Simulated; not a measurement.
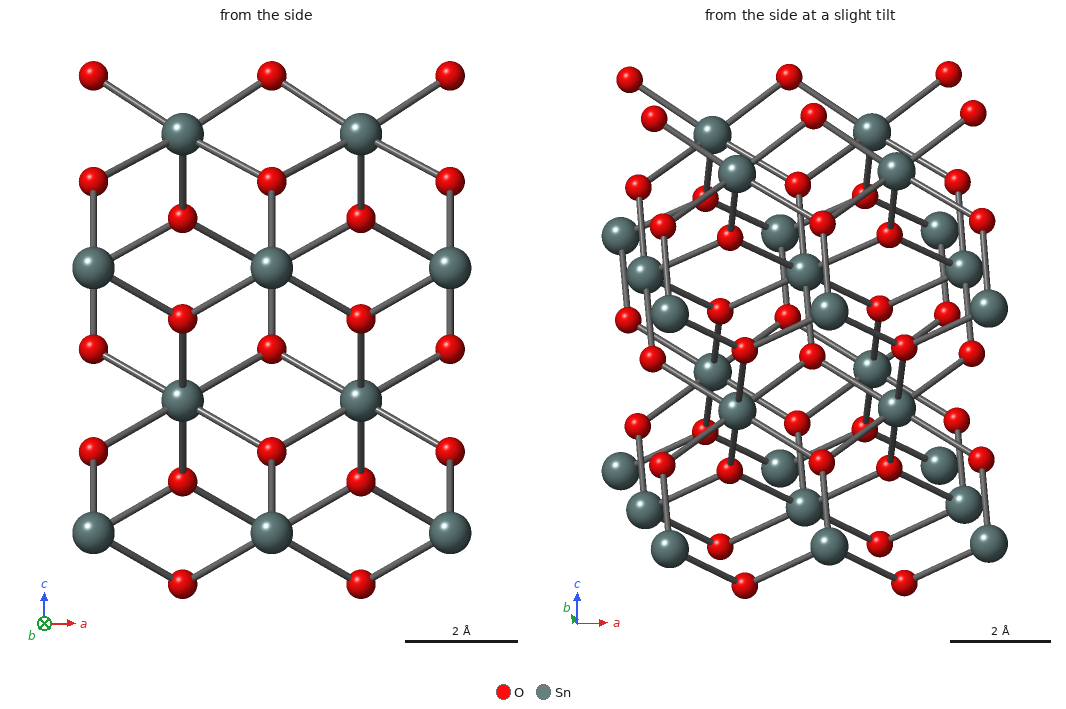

A ball-and-stick picture of a periodic slab, seen from the side and from the side at a slight tilt. The surface normal points up in side views; the vacuum is left out. 2×2 cells are drawn in the plane, with atoms at the edges repeated.

The cell holds 4 Sn, 8 O. The slab was cut from bulk SnO2 (Pnnm).

Which atoms form the outer planes?

The top face ends in O, the bottom face in O. The two faces are alike.

How thick is it?

About 9 Å from the lowest to the highest atom.

Along which plane was the crystal cut?

(1 0 0).

Setup: DFT PBEsol, scalar-relativistic, plane waves, PAW; a cutoff energy of 420 eV, the zone sampled with 8×6×1 points, Gaussian smearing of 0.05 eV, no spin polarisation.

What IP and EA does the upper face have?

The valence edge lies 8.00 eV below it (ionisation potential) and the conduction edge 6.61 eV (electron affinity). These are Kohn-Sham band edges, only estimates of the true removal and addition energies, and on cut faces they can belong to dangling-bond states in place of the bulk bands.

The model was built from a structure based on an entry of the Materials Project, from which, or from its relaxed cell, a slab was cut. The atoms were relaxed in a fixed cell with the program, DFT PBEsol, scalar-relativistic, plane waves, PAW, but for six held in place.

Some atoms or directions were held in place while the rest relaxed, and force components of up to 2.3 eV/Å remain.

Run time: a run of the PBEsol relaxation behind this (12 atoms in its input) needed 5.7 min of wall time on 2 threads of Intel Xeon at 2.5 GHz (Skylake/Cascade Lake), with a peak memory of 0.84 GiB. The command was `dft run input.yaml --threads 2 --pin off --max-ram 5120MiB --backend cpu --events-out ev --progress --plain --runs-dir out`. The host was shared, so the time is rough. The program was a development build.
